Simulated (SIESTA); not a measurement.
**A series of single points on Mg5Ge**

System: Mg5Ge (R32, 6 atoms in the cell).
Method: Kohn-Sham DFT of a periodic cell, PBEsol, PseudoDojo 0.4 standard, converted to PSML, no spin polarisation (SIESTA 5.4.2).

The 7 runs differ only in the geometry, by an even scaling of the cell at fixed fractional positions. The structure derives from a Materials Project entry.

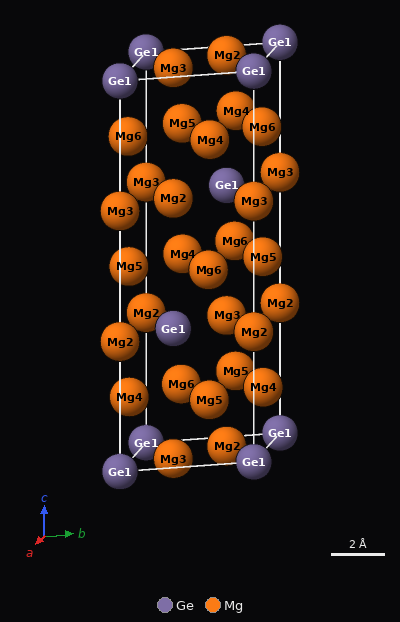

Figure 1. The structure of run 4 (spheres-only view of the cell 3 times as large as that of the calculation, set on its symmetry axes, seen slightly off an axis; atoms are numbered from 1 in the order of the input). An atom can appear more than once, as a periodic image.

**Input of run 4**
```
SystemName                      Mg5Ge
SystemLabel                     Mg5Ge
NumberOfSpecies                 2
NumberOfAtoms                   6
%block ChemicalSpeciesLabel
  1  32 Ge
  2  12 Mg
%endblock ChemicalSpeciesLabel

LatticeConstant                 1.0 Ang
%block LatticeVectors
     2.7070441404     1.5629126632     5.0793514782
    -2.7070441404     1.5629126632     5.0793514782
     0.0000000000    -3.1258253264     5.0793514782
%endblock LatticeVectors
AtomicCoordinatesFormat         Fractional
%block AtomicCoordinatesAndAtomicSpecies
     0.0000000000     0.0000000000     0.0000000000  1  Ge
     0.3328920000     0.3328920000     0.3328920000  2  Mg
     0.6671080000     0.6671080000     0.6671080000  2  Mg
     0.8388450000     0.5000000000     0.1611550000  2  Mg
     0.1611550000     0.8388450000     0.5000000000  2  Mg
     0.5000000000     0.1611550000     0.8388450000  2  Mg
%endblock AtomicCoordinatesAndAtomicSpecies

%block kgrid.MonkhorstPack
    6   0   0  0.0
    0   6   0  0.0
    0   0   6  0.0
%endblock kgrid.MonkhorstPack
XC.Functional                   GGA
XC.Authors                      PBEsol
PAO.BasisSize                   DZP
PAO.EnergyShift                 0.003 Ry
Mesh.Cutoff                     800 Ry
OccupationFunction              FD
ElectronicTemperature           0.05 eV
MaxSCFIterations                120
SCF.MustConverge                false
SCF.Mixer.Method                Pulay
SCF.Mixer.Weight                0.25
SCF.Mixer.History               8
SCF.DM.Tolerance                5.0e-05
SCF.H.Tolerance                 1.0e-03 eV
WriteForces                     true
Charge.Mulliken                 end
Charge.Hirshfeld                end
Charge.Voronoi                  end
SaveRho                         true
SaveElectrostaticPotential      true
%block PAO.Basis
  Ge 4
  n=4 0 2
    5.960 0.000
  n=4 1 2
    8.130 0.000
  n=3 2 2
    3.189 0.000
  n=4 2 1
    8.130
  Mg 4
  n=2 0 2
    2.604 0.000
  n=3 0 2
    8.229 0.000
  n=2 1 2
    2.943 0.000
  n=3 1 1
    8.229
%endblock PAO.Basis
```

Command:
```bash
siesta < Mg5Ge.fdf > Mg5Ge.out 2>&1
```

Run 3 has the same physical settings and fractional positions; its lattice vectors (Å) are:
```
   2.688876    1.552423    5.045261
  -2.688876    1.552423    5.045261
   0.000000   -3.104846    5.045261
```

**Results, with one run withheld**

| run | volume per atom (Å³) | free energy per atom, from the lowest run given (meV) | pressure (GPa) |
| --- | --- | --- | --- |
| 1 | 20.201 | 15.85 | 3.45 |
| 2 | 20.630 | 8.04 | 2.38 |
| 3 | 21.060 | ? | ? |
| 4 | 21.490 | 0.37 | 0.54 |
| 5 | 21.920 | 0.00 | −0.26 |
| 6 | 22.350 | 1.67 | −0.98 |
| 7 | 22.779 | 5.21 | −1.65 |

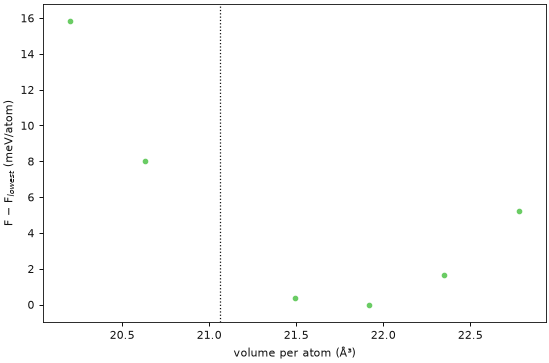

Figure 2. Free energy per atom of the runs given; the dotted line marks run 3.

Fit the runs given and predict run 3.

A cubic polynomial in V^(−2/3) (the Birch–Murnaghan form), fitted to the 6 runs given, misses them by at most 0.01 meV per atom. With x = V^(−2/3) − 0.12921 Å⁻², it reads F = 0.232 + 717.87 x + 3.6903e+05 x² − 1.2952e+05 x³ (meV per atom). At run 3 it gives 2.96 meV per atom, and the run itself gives 2.97. The slope of the fit gives a pressure −dF/dV of 1.42 GPa there, and the run prints 1.42 GPa. The fit has its minimum at 21.776 Å³ per atom, where V d²F/dV² gives 39.7 GPa. Cell shape and fractional positions are held, so this is the stiffness under even scaling; the relaxed bulk modulus wasn't computed.

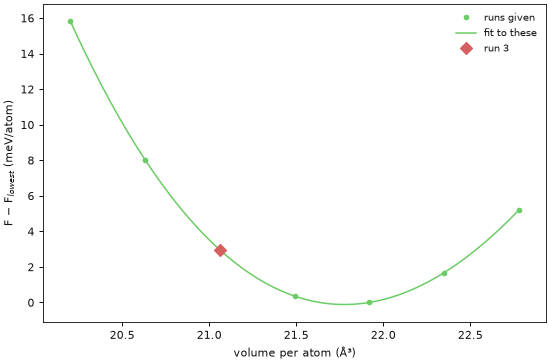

Figure 3. The fit and the withheld run.

**Some lines of the output (run 3)**
```
[...]
outcell: Cell volume (Ang**3)        :    126.3618
stepf: Fermi-Dirac step function
siesta: Etot    =    -10493.640768
siesta: FreeEng =    -10493.662281
        iscf     Eharris(eV)        E_KS(eV)     FreeEng(eV)     dDmax    Ef(eV) dHmax(eV)
siesta: E_KS(eV) =           -10494.2100
siesta: E_KS - E_eggbox =    -10494.2100
siesta: Etot    =    -10494.209968
siesta: FreeEng =    -10494.230798
siesta:         Fermi =      -3.871365
siesta: Cell volume =        126.361752 Ang**3
    Orbital volume contribution        =           6.422468 eV
```

Notes: Points of doubt noted for this run: mulliken charges mean little with such far-reaching orbitals. With a small basis of atomic orbitals these values can differ much from converged plane-wave results.

Run times: 7 timed runs behind this (PBEsol single point; inputs of 6 atoms) needed 79 to 92 s of wall time each (median 87 s), on one thread of Arm Neoverse V1. Launch command of the longest: `siesta Mg5Ge.fdf > Mg5Ge.out 2>&1`. The hosts were shared with other jobs.
